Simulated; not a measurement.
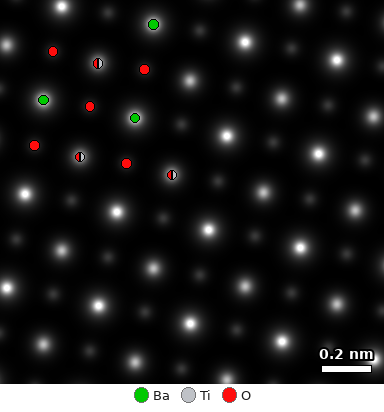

Projected-potential map of BaTiO₃ (Amm2, No. 38) along [011]. Computed as the sum of neutral-atom potentials (tabulated electron scattering factors, B = 0.3 Å²) projected along the beam and smoothed by 0.25 Å; brighter is more positive. Structure used: the end point of a relaxation with the program, DFT, PAW plane waves, r2scan.

Coloured dots in one corner mark the columns of the model.

**Interpret the image.**

The projected structure repeats with a cell of 3.96 × 4.05 Å, 90°. The brightest columns hold 1 Ba per repeat; in falling brightness follow 1 Ti + 1 O (about 65 %), 1 O (about 20 %). Brightness is counted from the darkest point of the image. The closest visible columns (Ti + O and O) are 1.87 Å apart in projection. Along the beam the structure repeats every 4.05 Å (by the cell; the image doesn't show it).

Time and hardware: the run behind this (5 atoms in its input) took 2.5 min on 2 threads of Arm Neoverse V1. The host was shared with other jobs. The program was a development build.
